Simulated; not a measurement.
# ZrSe2 (P-3m1): convergence with k mesh

Aim: find how far k mesh must go before the results for ZrSe2 settle, at PBE. This setting moves, with any that are tied to it; all else stays.

Program: an electronic-structure code. These are calculated values, not measurements. Logs are shortened: lines on timing, memory, paths and dates and some standing lists are left out, and cuts for length are marked.

## 1. Starting point

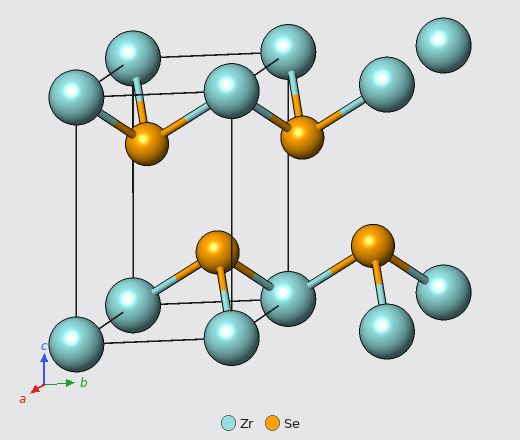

The structure, seen slightly off an axis (zirconium light teal, selenium orange).

## 2. With k mesh 3 × 3 × 2

Input file input.yaml:

```yaml
crystal:
  lattice:
    - [3.798, 0.0, 0.0]
    - [-1.899, 3.2891644836, 0.0]
    - [0.0, 0.0, 6.192]
  atoms:
    - { symbol: Zr, position: [0.0, 0.0, 0.0] }
    - { symbol: Se, position: [0.6666666667, 0.3333333333, 0.75] }
    - { symbol: Se, position: [0.3333333333, 0.6666666667, 0.25] }
hamiltonian:
  xc: pbe
  pseudopotentials: { kind: nc }
kpoints:
  mp_grid: { grid: [3, 3, 2] }
scf:
  occupations: { method: methfessel_paxton, width: 0.05 }
output:
  forces: true
  stress: true
  eigenvalues: true
```

Potentials or basis: NC.

Launch:

```bash
$ dft run input.yaml --threads 2 --pin off --max-ram 5632MiB --backend cpu --events-out ev --progress --plain --runs-dir out
```

Log:

```text
Warning: RAYON_NUM_THREADS=2 ignored (pool sized by the plan → 2); use --threads N
Engine: dft, x86_64-unknown-linux-gnu
Pseudopotentials: kind: nc
Pseudopotential: Zr, nc, valence charge 12, recommended cutoff 897.975746 eV (normal), Zr.nc.paw
Pseudopotential: Se, nc, valence charge 16, recommended cutoff 1170.089609 eV (normal), Se.nc.paw
Functional definition: PBE
  parameter kappa = 0.804
  parameter beta = 0.06672455060314922
  exchange = pbe_x(kappa = kappa, mu = beta*pi^2/3)
  correlation = pbe_c(beta = beta)
Crystal: 3 atoms, lattice volume = 77.352 Å³
Basis set: ecut = 1170.089609 eV, 7043 PW (Γ), exchange–correlation on 90×90×144 points (8 copies of the dense FFT grid, shifted against one another)
Bands: 27, of which v1, the nominal top of the filled ones, is band 22 counted from 1 (21 counted from 0)
Symmetry: 12 space group operations
Space group: P-3m1 (ITA 164), of the structure as read, at distance tolerance 4.3e-5 Å
k-points: 6 of 18
Non-local potential: Zr, projectors of the file, l = 0: 2, l = 1: 2, l = 2: 2
Non-local potential: Se, projectors of the file, l = 0: 2, l = 1: 2, l = 2: 2
Initial density: superposition of atomic densities (chi_scale 0.1, normalization cell, long waves kept (reshape's long-wave potential 0.07 eV rms))
Initial wavefunctions: pseudopotential atomic-orbital guess
Functional: x = pbe(κ = 0.804, μ = 0.2195149727645171), c = pbe(β = 0.06672455060314922)
SCF iter   1: F=—  HF=-7982.458017 eV  |F-HF|=—  |Δ(HF+E_count)|=         —  Δρ=9.71e-2  dr2=2.72e1  ethr=3.10e-3  ⟨swp⟩=9.0  Hψ=888  notcnv=0
preconditioner: auto → LDOS  [insulator: Δε(μ)=0.252 eV  Ē_g=6.922 eV  σ=0.050 eV  W_gap=0.83  n_scr=22 (ndim 8)  ℏωp=16.9 eV  f_vac=0.028  D(μ)=8.14/eV (n_scr^D=110)  ε∞_Penn≈7.0  β→1.0]
SCF iter   2: F=—  HF=-7979.151061 eV  |F-HF|=—  |Δ(HF+E_count)|=    3.31e0  S|Δr|=    0.00e0  Δρ=3.63e-2  dr2=2.65e0  ethr=3.10e-3  ⟨swp⟩=4.2  Hψ=411  notcnv=0  defer=6
SCF iter   3: F=—  HF=-7979.017152 eV  |F-HF|=—  |Δ(HF+E_count)|=   1.34e-1  S|Δr|=    0.00e0  Δρ=1.95e-2  dr2=5.10e-1  ethr=3.10e-3  ⟨swp⟩=3.3  Hψ=298  notcnv=0  defer=5
SCF iter   4: F=—  HF=-7978.954745 eV  |F-HF|=—  |Δ(HF+E_count)|=   6.24e-2  S|Δr|=    0.00e0  Δρ=1.05e-2  dr2=1.40e-1  ethr=1.16e-3  ⟨swp⟩=3.7  Hψ=227  notcnv=0  defer=3
SCF iter   5: F=—  HF=-7978.935540 eV  |F-HF|=—  |Δ(HF+E_count)|=   1.92e-2  S|Δr|=    0.00e0  Δρ=2.50e-3  dr2=1.78e-3  ethr=3.18e-4  ⟨swp⟩=3.2  Hψ=265  notcnv=0  defer=3
SCF iter   6: F=—  HF=-7978.935180 eV  |F-HF|=—  |Δ(HF+E_count)|=   3.60e-4  S|Δr|=    0.00e0  Δρ=4.82e-4  dr2=2.53e-4  ethr=4.05e-6  ⟨swp⟩=2.3  Hψ=299  notcnv=0  defer=3
SCF iter   7: F=—  HF=-7978.935134 eV  |F-HF|=—  |Δ(HF+E_count)|=   4.62e-5  S|Δr|=    0.00e0  Δρ=7.37e-5  dr2=6.98e-6  ethr=5.76e-7  ⟨swp⟩=2.0  Hψ=202  notcnv=0  defer=3
SCF iter   8: F=—  HF=-7978.935164 eV  |F-HF|=—  |Δ(HF+E_count)|=   2.97e-5  S|Δr|=    0.00e0  Δρ=1.31e-5  dr2=8.31e-8  ethr=2.27e-10  ⟨swp⟩=12.5  Hψ=1224  notcnv=0
SCF iter   9: F=-7978.935164 eV  HF=-7978.935164 eV  |F-HF|=2.32e-9  |Δ(HF+E_count)|=   1.78e-8  S|Δr|=    0.00e0  Δρ=2.33e-6  dr2=2.79e-9  ethr=1.89e-10  ⟨swp⟩=3.0  Hψ=734  notcnv=0
SCF 1 converged in 9 iterations: F = -7978.935164 eV  dr2 = 2.79e-9
SCF converged after 9 iterations
Stability not checked: this state was not tested for a lower state beside it, because cold or Methfessel-Paxton smearing, or corrected tetrahedra, fill the levels in a way that the test cannot read (fill_not_monotonic; see scf.lower_state_search)
Free energy (F): -7978.935164 eV
Harris-Foulkes:  -7978.935164 eV  (|F-HF|=2.32e-9)
Internal energy: -7978.935164 eV  (E = F + TS)
E sigma→0 (E₀):  -7978.935164 eV
Fermi energy:    9.398494 eV
Step filling:    the computed levels leave a gap of 0.5327 eV = 10.7 smearing widths at the electron count; against every level under it full and every level over it empty, smearing changes F+E_penalty+E_count by +1.74e-12 meV and its σ→0 estimate by -2.33e-11 meV
--- Per-component energies (eV) ---
  E_band       = -880.208531
  E_kinetic    = 4655.176670
  E_local      = -6790.880438  (includes V_loc(G=0)·N_el)
  E_nonlocal   = -2265.349681
  E_hartree    = 2336.302668
  E_xc         = -1590.882957
  E_vxc        = -1151.758214  (∫ρ·V_xc dr)
  E_ewald      = -4323.301427
  E_smearing   = 0.000000  (= −TS)
  E_closure    = -0.000000  (closes the sum)
  Σ components = -7978.935164   (vs F -7978.935164, Δ=0.00e0)
--- Forces (eV/Å), atoms counted from 1 ---
  atom   1  Zr    -0.00000000    -0.00000000     0.00000000
  atom   2  Se     0.00000000    -0.00000000    -0.12571165
  atom   3  Se     0.00000000     0.00000000     0.12571165
  max |Σ_I F_I| component: 3.70e-17 eV/Å
--- Stress (GPa, compression-positive) ---
        3.051251       0.000000       0.000000
        0.000000       3.051251      -0.000000
        0.000000      -0.000000       2.289118
  P = ⅓ Tr σ = 2.7972 GPa (27.972 kbar)
--- Band table (eV; the first three rows and the last of 6) ---
  k-point 0: bands = ["-40.4672", "-37.7739", "-37.7739", "-37.7737", "-37.7737", "-37.7720", "-37.7718", "-37.7543", "-37.7543", "-37.7543", "-37.7543", "-18.5454", "-18.3892", "-18.3892", "-4.0728", "-2.8118", "4.4423", "6.3734", "6.3734", "9.0837", "9.0837", "9.1364", "10.0958", "10.0958", "10.6202", "13.4225", "13.4225"]
  k-point 1: bands = ["-40.4672", "-37.7739", "-37.7739", "-37.7737", "-37.7737", "-37.7719", "-37.7718", "-37.7544", "-37.7544", "-37.7543", "-37.7543", "-18.5457", "-18.3892", "-18.3892", "-3.8107", "-3.1851", "5.5477", "6.4190", "6.4190", "7.0728", "8.9188", "8.9188", "10.0694", "10.0694", "11.0129", "13.8135", "13.8135"]
  k-point 2: bands = ["-40.4600", "-37.7742", "-37.7739", "-37.7735", "-37.7721", "-37.7717", "-37.7716", "-37.7543", "-37.7540", "-37.7539", "-37.7538", "-18.5293", "-18.5100", "-18.4187", "-3.3075", "-2.8761", "5.2307", "5.8098", "6.0637", "6.6372", "7.8246", "7.8575", "9.7766", "11.3766", "11.6663", "13.6762", "13.8085"]
  k-point 5: bands = ["-40.4564", "-37.7740", "-37.7740", "-37.7739", "-37.7715", "-37.7715", "-37.7712", "-37.7539", "-37.7539", "-37.7539", "-37.7535", "-18.5141", "-18.5141", "-18.4965", "-2.8768", "-2.8768", "5.3996", "5.3996", "5.7606", "6.7680", "7.1135", "7.1135", "10.7836", "11.2707", "11.2707", "13.9314", "13.9314"]
```

Wall time 4.3 s (2 threads of Intel Xeon at 2.50GHz (Skylake/Cascade Lake), shared host); peak memory 0.44 GiB.

Results:

| Quantity | Value |
| --- | --- |
| Free energy | -7978.9352 eV |
| Pressure | 2.8 GPa |
| Largest force | 0.126 eV/Å |
| Band gap on the k mesh | 0.53 eV, indirect (least direct gap 0.96 eV) |

## 3. With k mesh 4 × 4 × 2

input.yaml, as its differences from that of step 2:

```diff
@@ -13,3 +13,3 @@
 kpoints:
-  mp_grid: { grid: [3, 3, 2] }
+  mp_grid: { grid: [4, 4, 2] }
 scf:
```

Potentials or basis: NC.

Launch:

```bash
$ dft run input.yaml --threads 2 --pin off --max-ram 5632MiB --backend cpu --events-out ev --progress --plain --runs-dir out
```

Run time: 4.6 s. Hardware: 2 threads of Intel Xeon at 2.50GHz (Skylake/Cascade Lake), shared host; peak memory 0.45 GiB.

What came out:

| Property | Result |
| --- | --- |
| Free energy | -7979.0781 eV |
| Pressure | 2.4 GPa |
| Largest force | 0.231 eV/Å |
| Band gap on the k mesh | 0.33 eV, indirect (least direct gap 1.00 eV) |

## 4. With k mesh 5 × 5 × 3

input.yaml, as its differences from that of step 3:

```diff
@@ -13,3 +13,3 @@
 kpoints:
-  mp_grid: { grid: [4, 4, 2] }
+  mp_grid: { grid: [5, 5, 3] }
 scf:
```

Launch:

```bash
$ dft run input.yaml --threads 2 --pin off --max-ram 5632MiB --backend cpu --events-out ev --progress --plain --runs-dir out
```

Run time: 6 s. Hardware: 2 threads of Intel Xeon at 2.50GHz (Skylake/Cascade Lake), shared host; peak memory 0.47 GiB.

Results:

```yaml
Free_energy: -7979.1460 eV
Pressure: 2.1 GPa
Largest_force: 0.256 eV/Å
Band_gap_on_the_k_mesh: 0.44 eV, indirect (least direct gap 1.03 eV)
```

## 5. With k mesh 6 × 6 × 3

input.yaml, as its differences from that of step 4:

```diff
@@ -13,3 +13,3 @@
 kpoints:
-  mp_grid: { grid: [5, 5, 3] }
+  mp_grid: { grid: [6, 6, 3] }
 scf:
```

Launch:

```bash
$ dft run input.yaml --threads 2 --pin off --max-ram 5632MiB --backend cpu --events-out ev --progress --plain --runs-dir out
```

It took 7.7 s on 2 threads of Intel Xeon at 2.50GHz (Skylake/Cascade Lake), shared host; peak memory 0.49 GiB.

Results:

| Property | Result |
| --- | --- |
| Free energy | -7979.1704 eV |
| Pressure | 2.0 GPa |
| Largest force | 0.266 eV/Å |
| Band gap on the k mesh | 0.45 eV, indirect (least direct gap 1.04 eV) |

## 6. With k mesh 7 × 7 × 4

input.yaml, as its differences from that of step 5:

```diff
@@ -13,3 +13,3 @@
 kpoints:
-  mp_grid: { grid: [6, 6, 3] }
+  mp_grid: { grid: [7, 7, 4] }
 scf:
```

Potentials or basis: NC.

Launch:

```bash
$ dft run input.yaml --threads 2 --pin off --max-ram 5632MiB --backend cpu --events-out ev --progress --plain --runs-dir out
```

Wall time 12 s (2 threads of Intel Xeon at 2.50GHz (Skylake/Cascade Lake), shared host); peak memory 0.54 GiB.

Results (log left out):

```yaml
Free_energy: -7979.1811 eV
Pressure: 1.9 GPa
Largest_force: 0.274 eV/Å
Band_gap_on_the_k_mesh: 0.43 eV, indirect (least direct gap 1.05 eV)
```

## 7. With k mesh 9 × 9 × 5

input.yaml, as its differences from that of step 6:

```diff
@@ -13,3 +13,3 @@
 kpoints:
-  mp_grid: { grid: [7, 7, 4] }
+  mp_grid: { grid: [9, 9, 5] }
 scf:
```

Launch:

```bash
$ dft run input.yaml --threads 2 --pin off --max-ram 5632MiB --backend cpu --events-out ev --progress --plain --runs-dir out
```

It took 20 s on 2 threads of Intel Xeon at 2.50GHz (Skylake/Cascade Lake), shared host; peak memory 0.63 GiB.

It converged, with:

```
Free energy            : -7979.1874 eV
Pressure               : 1.9 GPa
Largest force          : 0.280 eV/Å
Band gap on the k mesh : 0.41 eV, indirect (least direct gap 1.05 eV)
```

## 8. With k mesh 11 × 11 × 6

input.yaml, as its differences from that of step 7:

```diff
@@ -13,3 +13,3 @@
 kpoints:
-  mp_grid: { grid: [9, 9, 5] }
+  mp_grid: { grid: [11, 11, 6] }
 scf:
```

Launch:

```bash
$ dft run input.yaml --threads 2 --pin off --max-ram 5632MiB --backend cpu --events-out ev --progress --plain --runs-dir out
```

Run time: 32 s. Hardware: 2 threads of Intel Xeon at 2.50GHz (Skylake/Cascade Lake), shared host; peak memory 0.77 GiB.

It converged, with:

```
Free energy            : -7979.1887 eV
Pressure               : 1.9 GPa
Largest force          : 0.281 eV/Å
Band gap on the k mesh : 0.40 eV, indirect (least direct gap 1.05 eV)
```

## 9. With k mesh 13 × 13 × 7

input.yaml, as its differences from that of step 8:

```diff
@@ -13,3 +13,3 @@
 kpoints:
-  mp_grid: { grid: [11, 11, 6] }
+  mp_grid: { grid: [13, 13, 7] }
 scf:
```

Potentials or basis: NC.

Launch:

```bash
$ dft run input.yaml --threads 2 --pin off --max-ram 5632MiB --backend cpu --events-out ev --progress --plain --runs-dir out
```

Wall time 49 s (2 threads of Intel Xeon at 2.50GHz (Skylake/Cascade Lake), shared host); peak memory 0.95 GiB.

The run converged. Its results:

* Free energy: -7979.1891 eV
* Pressure: 1.9 GPa
* Largest force: 0.282 eV/Å
* Band gap on the k mesh: 0.39 eV, indirect (least direct gap 1.05 eV)

## 10. Summary

| k mesh | energy less the tightest run, at zero smearing (meV/atom) | pressure (GPa) | largest force (eV/Å) | gap on the mesh (eV) | SCF cycles | CPU time (s) | peak memory (GiB) |
| --- | --- | --- | --- | --- | --- | --- | --- |
| 3 × 3 × 2 | 84.63 | 2.80 | 0.126 | 0.533 | 9 | 7.7 | 0.44 |
| 4 × 4 × 2 | 36.97 | 2.38 | 0.231 | 0.328 | 9 | 8.3 | 0.45 |
| 5 × 5 × 3 | 14.36 | 2.12 | 0.256 | 0.442 | 9 | 11 | 0.47 |
| 6 × 6 × 3 | 6.21 | 2.01 | 0.266 | 0.446 | 9 | 14 | 0.49 |
| 7 × 7 × 4 | 2.67 | 1.95 | 0.274 | 0.426 | 9 | 23 | 0.54 |
| 9 × 9 × 5 | 0.57 | 1.91 | 0.280 | 0.406 | 9 | 38 | 0.63 |
| 11 × 11 × 6 | 0.11 | 1.90 | 0.281 | 0.400 | 9 | 62 | 0.77 |
| 13 × 13 × 7 | 0.00 | 1.90 | 0.282 | 0.388 | 9 | 95 | 0.95 |

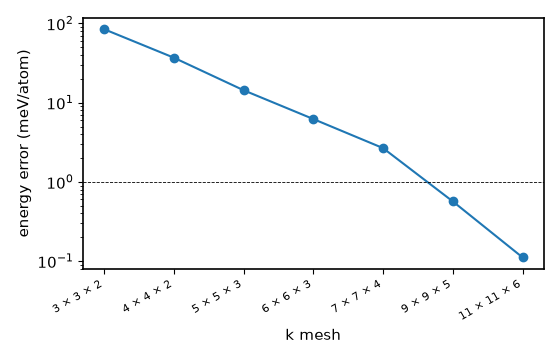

Size of the energy error against the tightest run, which is left out; errors under 0.01 meV/atom are drawn at 0.01, and the dashed line marks 1 meV/atom.

Against the tightest run, the energy stays within 1 meV/atom from 9 × 9 × 5 on; the pressure stays within 0.1 GPa from 7 × 7 × 4 on; the largest force stays within 0.005 eV/Å from 9 × 9 × 5 on. Not settled before the last step: the gap on the mesh (to 0.01 eV). Meshes of other sizes hit other points, so gaps and Fermi surfaces needn't settle smoothly. The tightest run that finished is the yardstick and may itself not be fully converged.

Caveats: odd divisions of the mesh miss points on the zone boundary, where band edges often lie, so the gap on the mesh can be too wide; this functional lacks dispersion, which binds the layers, so pressure and spacing across them come out too large.
